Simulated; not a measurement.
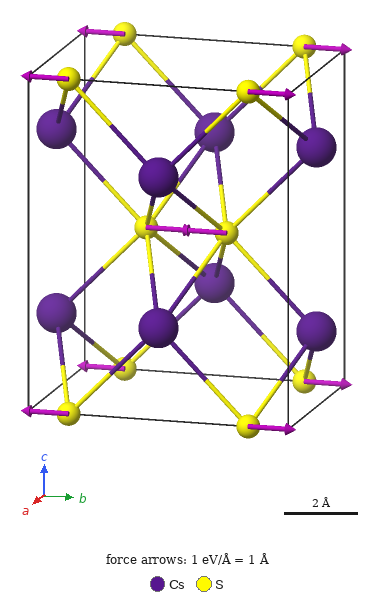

A changed version of a symmetric starting cell of CsS (made from another compound by putting Cs in place of Rb), with the computed forces as purple arrows. Besides, all lengths are scaled by +3.8 % (volume +12.0 %). Style: ball-and-stick. Shown: the conventional cell (2 times the calculation's cell), slightly off an axis. Lengths and directions refer to the drawn axes.

Method: DFT PBE, scalar-relativistic, plane waves, PAW. Settings: plane-wave cutoff 420 eV; k-point mesh 6 × 6 × 6; occupations gaussian; smearing width 0.02 eV; no spin polarisation.

> Describe the distortion and the response.

The atoms keep their fractional coordinates. No relaxation follows. The starting cell wasn't computed here and needn't be at equilibrium, so the pressure needn't be due to the change alone. The pressure is −1.6 GPa (not all of it need come from the change, since the unchanged cell can be under pressure at this level too). The principal stresses (compression positive) are −3.0 GPa along b and −0.9 GPa across it. The largest forces, 1.4 eV/Å, act on 2 S atoms of the calculation's cell. Some distances before and after: Cs–S 3.518 → 3.654 Å, Cs–S 3.496 → 3.631 Å, S–S 2.211 → 2.296 Å. The space group stays Immm (No. 71).

Run time: the PBE single point behind this (4 atoms in its input) took 20 s of wall time on one thread (processor not recorded). The program was a development build.
